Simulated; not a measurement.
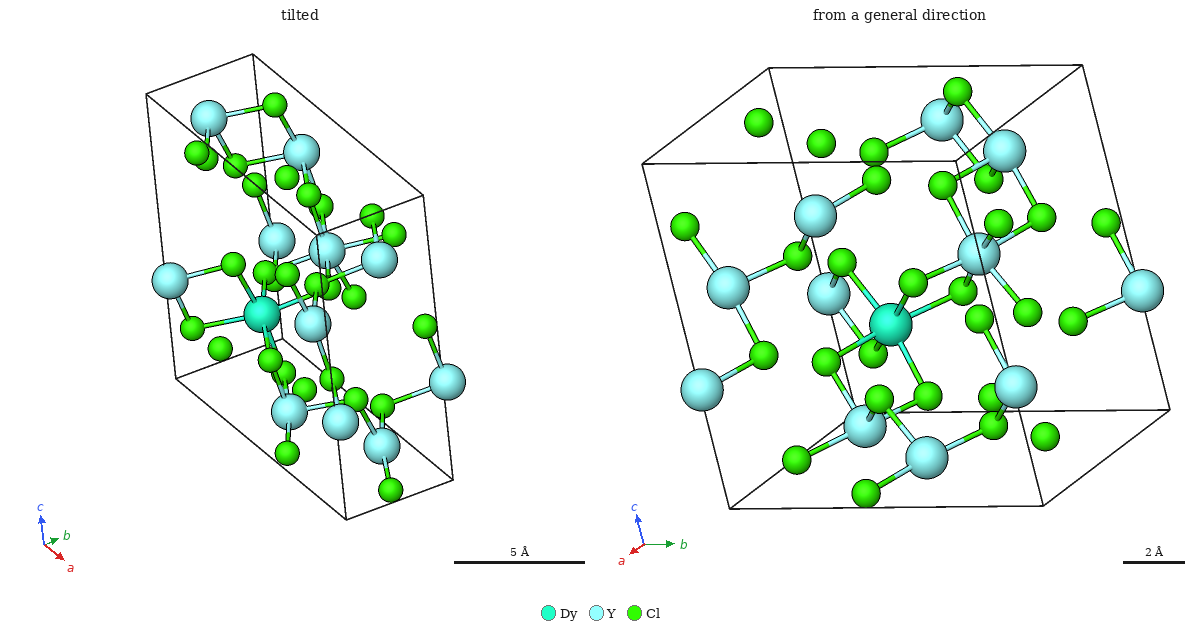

A ball-and-stick rendering, viewed slightly off an axis and from a general direction. The edges of the supercell are marked. The host is YCl₃, in a cell of 32 sites, and the cell carries a charge of -1.

Where does the cell differ from the host, and how?

Dysprosium on an yttrium site (a substitutional impurity). It is bonded to six Cl in a distorted octahedral arrangement at about 2.8 Å.

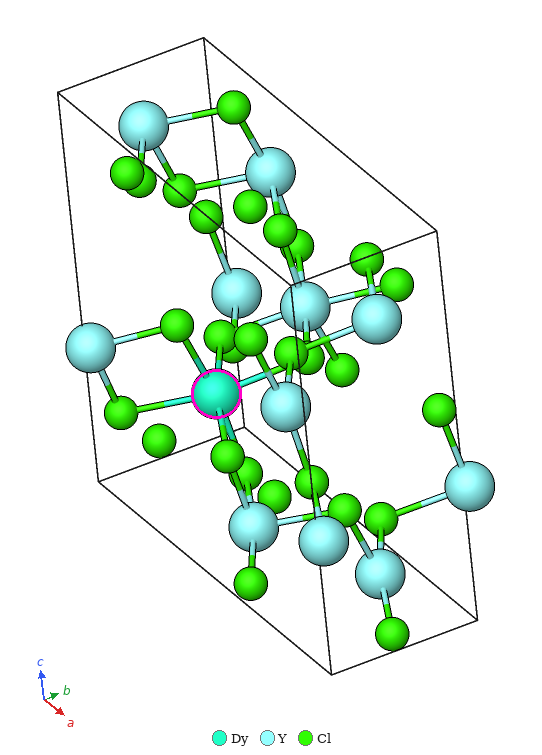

The same cell with a ring at the defect's site.

The atoms were relaxed in the host's cell with DFT PBEsol+U, scalar-relativistic, plane waves, PAW.

A run of the PBEsol+U relaxation behind this (32 atoms in its input) needed 50 s on 8 threads of Arm Neoverse V1, with a peak memory of 5.9 GiB. The machine was shared, and the program was a development build.
